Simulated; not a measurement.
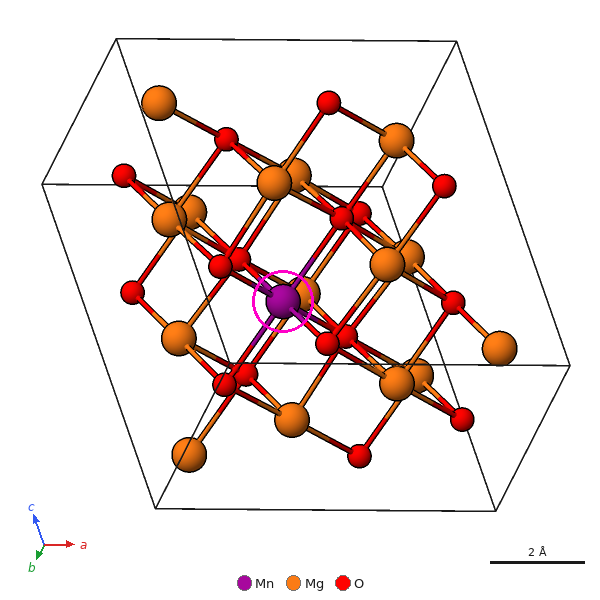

The image is a ball-and-stick drawing of a crystal, viewed from a general direction. The supercell is drawn as a box. The host is MgO, in a cell of 32 sites, and the cell carries a charge of +1. A ring marks the defect's site.

Q: Which defect is modelled here, and what are its neighbours?

A: Manganese on a magnesium site (a substitutional impurity). It is bonded to six O in a distorted octahedral arrangement at about 2.0 to 2.2 Å.

The numbers come from an electronic-structure code, DFT PBE, scalar-relativistic, plane waves, PAW, using 420 eV cutoff, the zone sampled with 2×2×2 points, Gaussian smearing of 0.01 eV, collinear spins.

Q: Does the calculation give a net moment?

A: Yes, 4.0 μB in the cell.

The atoms were relaxed in the host's cell with DFT PBE, scalar-relativistic, plane waves, PAW.

The PBE relaxation behind this (32 atoms in its input) took 60 s of wall time on 4 threads of Arm Neoverse V1, with a peak memory of 1.3 GiB. The machine was shared with other jobs. The program was a development build.
